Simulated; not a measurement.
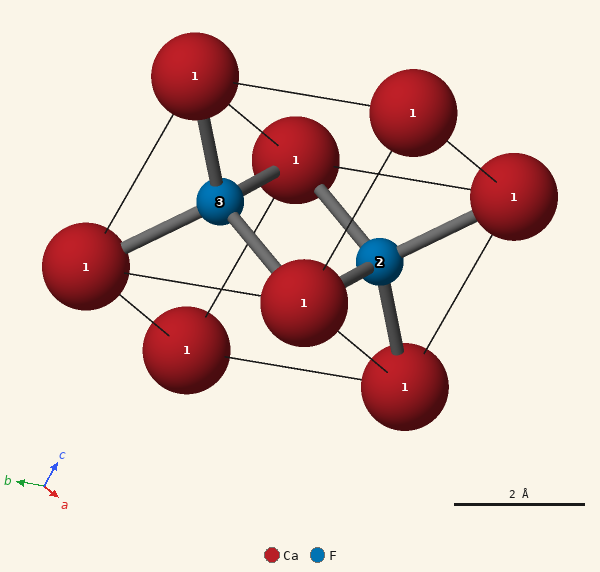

*The input geometry (ball-and-stick view of the reduced cell, seen at an oblique angle; atoms are numbered from 1 in the order of the input).*

Near neighbours in the crystal (not all of them lie inside the picture): Ca has 8 F at 2.37 Å; F has 4 Ca at 2.37 Å.

# Run report: CaF$_{2}$, band-structure calculation

The run: band-structure calculation of CaF$_{2}$ (I4/mmm, 3 atoms in the cell). Method and program: DFT, PBE, all-electron LAPW, scalar-relativistic, no spin polarisation.

The structure derives from an entry of the Crystallography Open Database. It belongs to a series of runs on one base structure; here: zz strain of +1 %. Figures and captions count atoms from 1; the log counts them from 0 in places.

### The program's output
```
LAPW: plane waves up to 8.229 Å⁻¹, error target 1.0e-3 eV per atom; small_component_spin mean_spin; F in spheres of 1.164 Å, 7 of its electrons in bands, Dirac shells []; Ca in spheres of 1.209 Å, 18 of its electrons in bands, Dirac shells [] (how accurate: hamiltonian.pseudopotentials.lapw.basis_error, Limitations)
Engine: dft, aarch64-unknown-linux-gnu
Pseudopotentials: kind: all_electron
Pseudopotential: Ca, LAPW, valence charge 18, lapw/all_electron/scalar/gaussian/Ca, Koelling and Harmon's equation, gaussian nucleus
Pseudopotential: F, LAPW, valence charge 7, lapw/all_electron/scalar/gaussian/F, Koelling and Harmon's equation, gaussian nucleus
Functional definition: PBE
  parameter kappa = 0.804
  parameter beta = 0.06672455060314922
  exchange = pbe_x(kappa = kappa, mu = beta*pi^2/3)
  correlation = pbe_c(beta = beta)
Crystal: 3 atoms, lattice volume = 41.156 Å³
Basis set: ecut = 257.9778752538412 eV, 387 PW (Γ), exchange–correlation at level 2
Bands: 20, of which v1, the nominal top of the filled ones, is band 16 counted from 1 (15 counted from 0)
Symmetry: 16 space group operations
Space group: I4/mmm (ITA 139), of the structure as read, at distance tolerance 3.5e-5 Å
k-points: 59 of 512
Non-local potential: Ca, projectors of the file, none
Non-local potential: F, projectors of the file, none
Initial density: superposition of atomic densities (chi_scale 0.1, normalization cell, long waves kept (reshape's long-wave potential 0.00 eV rms))
Initial wavefunctions: plane waves of lowest kinetic energy (no species holds an atomic orbital)
Functional: x = pbe(κ = 0.804, μ = 0.2195149727645171), c = pbe(β = 0.06672455060314922)
iter 1 solved again at ethr=3.44e-3 eV; its pass at ethr=1.00e-1 eV (dr2=1.10e0 eV) is discarded
SCF iter   1: F=—  HF=-23959.505147 eV  |F-HF|=—  |Δ(HF+E_count)|=         —  Δρ=4.73e-2  dr2=1.10e0  ethr=3.44e-3  ⟨swp⟩=2.0  Hψ=7605  notcnv=0
preconditioner: auto → none  [insulator: Δε(μ)=8.865 eV  Ē_g=19.702 eV  σ=0.020 eV  W_gap=1.00  n_scr=14 (ndim 8)  ℏωp=27.1 eV  f_vac=0.000  D(μ)=0.00/eV (n_scr^D=0)  ε∞_Penn≈2.9]
iter 2 solved again at ethr=1.53e-4 eV; its pass at ethr=3.44e-3 eV (dr2=4.91e-2 eV) is discarded
SCF iter   2: F=—  HF=-23958.492878 eV  |F-HF|=—  |Δ(HF+E_count)|=    1.01e0  Δρ=8.64e-3  dr2=4.91e-2  ethr=1.53e-4  ⟨swp⟩=2.0  Hψ=6798  notcnv=0
SCF iter   3: F=—  HF=-23958.242065 eV  |F-HF|=—  |Δ(HF+E_count)|=   2.51e-1  Δρ=1.04e-2  dr2=5.86e-2  ethr=1.53e-4  ⟨swp⟩=3.0  Hψ=4414  notcnv=0
SCF iter   4: F=—  HF=-23958.259963 eV  |F-HF|=—  |Δ(HF+E_count)|=   1.79e-2  Δρ=9.38e-4  dr2=6.20e-4  ethr=1.53e-4  ⟨swp⟩=3.0  Hψ=4025  notcnv=0
SCF iter   5: F=—  HF=-23958.260306 eV  |F-HF|=—  |Δ(HF+E_count)|=   3.44e-4  Δρ=3.11e-4  dr2=6.41e-5  ethr=1.94e-6  ⟨swp⟩=3.0  Hψ=3956  notcnv=0
SCF iter   6: F=—  HF=-23958.260334 eV  |F-HF|=—  |Δ(HF+E_count)|=   2.82e-5  Δρ=1.38e-4  dr2=1.07e-5  ethr=2.00e-7  ⟨swp⟩=3.0  Hψ=3959  notcnv=0
SCF iter   7: F=—  HF=-23958.260371 eV  |F-HF|=—  |Δ(HF+E_count)|=   3.65e-5  Δρ=3.93e-5  dr2=8.58e-7  ethr=3.33e-8  ⟨swp⟩=2.0  Hψ=3599  notcnv=0
SCF iter   8: F=-23958.260370 eV  HF=-23958.260370 eV  |F-HF|=2.56e-8  |Δ(HF+E_count)|=   8.06e-7  Δρ=4.53e-6  dr2=1.13e-8  ethr=2.68e-9  ⟨swp⟩=2.0  Hψ=3600  notcnv=0
SCF 1 converged in 8 iterations: F = -23958.260370 eV  dr2 = 1.13e-8
NSCF: frozen V_eff on 41 k-points
SCF converged after 8 iterations
Free energy (F): -23958.260370 eV
Harris-Foulkes:  -23958.260370 eV  (|F-HF|=2.56e-8)
Internal energy: -23958.260370 eV  (E = F + TS)
E sigma→0 (E₀):  -23958.260370 eV
Fermi energy:    7.174282 eV
--- Per-component energies (eV) ---
  E_band       = -2899.775661
  E_kinetic    = 24098.663676
  E_xc         = -1553.853428
  E_electrostatic = -46503.070618  (all electrons and nuclei)
  E_smearing   = -0.000000  (= −TS)
  E_closure    = 0.000000  (closes the sum)
  E_atoms      = -23940.924683  (free atoms, spherical and without spin; not in F)
  Σ components = -23958.260370   (vs F -23958.260370, Δ=0.00e0)
  Basis errors (estimates in eV, not in F): energy 3.9e-4 per atom: plane waves 3.6e-4 (2.0e-4 summed), levels above the bands 2.7e-156, relativity 1.3e-8, radial functions 3.4e-5, core shells 5.4e-9; eigenvalues (radial functions only) 4.1e-6; not estimated: angular momenta, meshes, grids; target (lapw.basis_error) 1.0e-3; muffin-tin radii F 1.164 Å, Ca 1.209 Å
--- Forces (eV/Å), atoms counted from 1 ---
  atom   1  Ca    -0.00000000    -0.00000000    -0.00000000
  atom   2  F      0.00000000    -0.00000000    -0.00000000
  atom   3  F     -0.00000000    -0.00000000     0.00000000
  max |Σ_I F_I| component: 3.47e-18 eV/Å
--- Stress (GPa, compression-positive) ---
        1.691593       0.000000      -0.000000
        0.000000       1.691593      -0.000000
       -0.000000      -0.000000       0.531224
  P = ⅓ Tr σ = 1.3048 GPa (13.048 kbar)
--- Band table (eV; the first three rows and the last of 59) ---
  k-point 0: bands = ["-399.5096", "-319.8658", "-319.8658", "-319.8651", "-32.5487", "-16.3637", "-15.6099", "-13.4845", "-13.4845", "-13.4811", "1.4586", "1.4586", "1.4817", "3.2390", "3.3065", "3.3065", "10.7676", "12.6376", "12.6965", "14.6555"]
  k-point 1: bands = ["-399.5096", "-319.8658", "-319.8658", "-319.8651", "-32.5441", "-16.4028", "-15.6483", "-13.4901", "-13.4883", "-13.4159", "1.5287", "1.5393", "1.5918", "3.0972", "3.2018", "3.2349", "11.1648", "12.6741", "12.7233", "14.5300"]
  k-point 2: bands = ["-399.5096", "-319.8658", "-319.8658", "-319.8651", "-32.5331", "-16.4687", "-15.7726", "-13.5037", "-13.5028", "-13.2467", "1.7138", "1.7179", "1.8826", "2.7313", "3.0196", "3.0512", "12.0658", "12.7622", "12.7867", "14.2993"]
  k-point 58: bands = ["-399.5096", "-319.8658", "-319.8658", "-319.8651", "-32.5076", "-16.7057", "-15.8913", "-13.5810", "-13.5810", "-12.8226", "0.8798", "1.9067", "1.9067", "3.1988", "3.1988", "3.5017", "11.6280", "12.9513", "13.5626", "14.3171"]
```

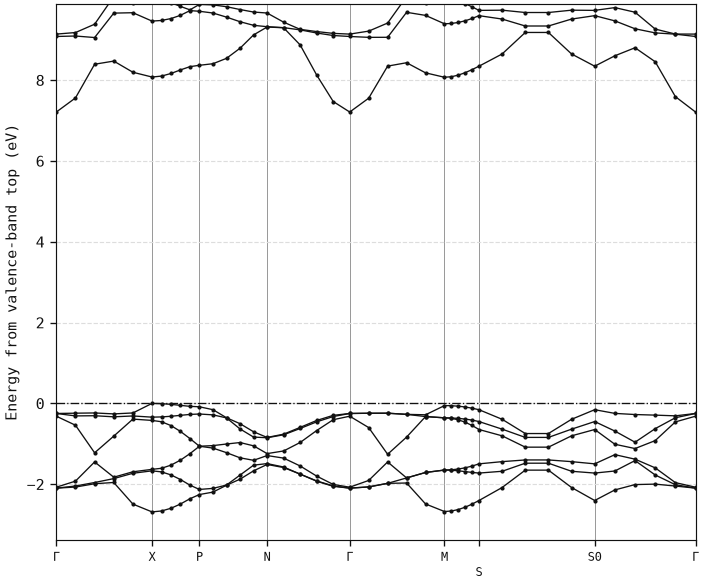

*Band structure along Γ–X–P–N–Γ–M–S–S0–Γ, with energies from the valence-band top.*

There is a gap of 7.21 eV on this path, indirect, from X to Γ.

The run was set up as follows.

### Input
```yaml
crystal:
  lattice:
    - [0.0, 2.73125, 2.7585625]
    - [2.73125, 0.0, 2.7585625]
    - [2.73125, 2.73125, 0.0]
  atoms:
    - { symbol: Ca, position: [0.0, 0.0, 0.0] }
    - { symbol: F, position: [0.25, 0.25, 0.25] }
    - { symbol: F, position: [0.75, 0.75, 0.75] }
kpoints:
  mp_grid: { grid: [8, 8, 8] }
  band_path:
    path:
      - [0.0, 0.0, 0.0]
      - [0.0, 0.5, 0.5]
      - [0.25, 0.75, 0.5]
      - [0.0, 0.5, 0.0]
      - [0.0, 0.0, 0.0]
      - [0.5, 0.5, 0.0]
      - [0.3725370062, 0.6274629938, 0.0]
      - [-0.3725370062, 0.3725370062, 0.0]
      - [0.0, 0.0, 0.0]
    npoints: 5
scf:
  occupations: { method: fermi_dirac, width: 0.02 }
hamiltonian:
  xc: pbe
  pseudopotentials: { kind: all_electron, lapw: { basis_error: 0.001 } }
output:
  forces: true
  stress: true
  eigenvalues: true
```

Launch command:
```bash
dft run input.yaml --threads 1 --pin off --max-ram 4096MiB --backend cpu --events-out ev --progress --plain --runs-dir out
```

### Summary

| quantity | value |
| --- | --- |
| outcome | converged |
| space group (tolerance 0.01 Å) | I4/mmm (139) |
| electrons in bands | 32 |
| free energy | −23958.2604 eV |
| Fermi energy | 7.174 eV |
| gap on the k-point mesh | 7.21 eV |
| pressure | 1.30 GPa |
| largest force (length of the vector) | under 0.001 eV/Å |
| hardware | 1 thread of Arm Neoverse V1, 24 GiB of memory available, shared host |
| wall time | 15 s |
| peak memory | 0.35 GiB |
